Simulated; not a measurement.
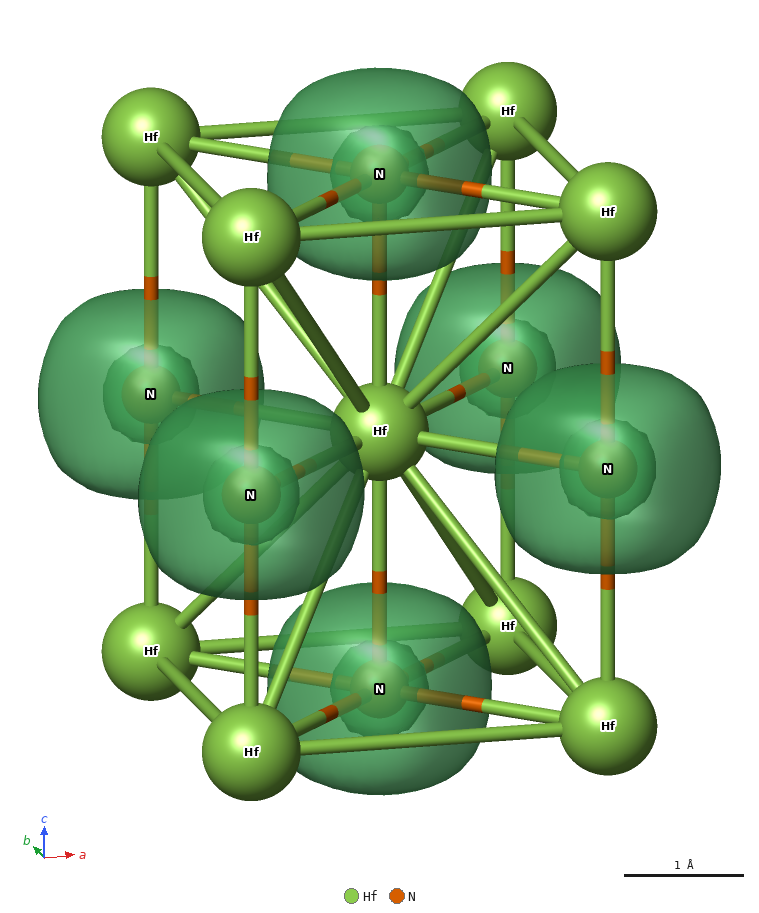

Figure. HfN. Isosurface of the ELF at 0.65 (green), seen slightly off an axis. Only the valence region is drawn (cores and ρ < 0.01 e/Å³ removed). Sticks mark near contacts.

Space group Immm; changed on purpose from its base cell (strain +0.0450 x Voigt [0, 0, 0, 1, 0, 0], atoms carried along); computed without spin polarisation.

These are results of DFT r2SCAN, scalar-relativistic, plane waves, PAW, not measurements.

**Identify the bonds, lone pairs and shells in this picture.**

At this value the surface marks out two regions wrapped around N (the valence shell of each), counted in one cell of 4 atoms. Regions shared between cells count once.

Values along some short contacts:
Hf–N (2.26 Å): the ELF peaks at about 0.80 in the valence shell of N, 0.7 Å from its nucleus, and is about 0.15 at the midpoint (no shared electron pair shows on this line). Hf–Hf (3.13 Å): the ELF is about 0.15 at the midpoint: no shared electron pair shows on this line.

Cost: the r2SCAN single point behind this (2 atoms in its input) took 1.7 min (wall time) on one thread of Arm Neoverse V1, with a peak memory of 0.97 GiB. The host was shared with other jobs. The program was a development build.
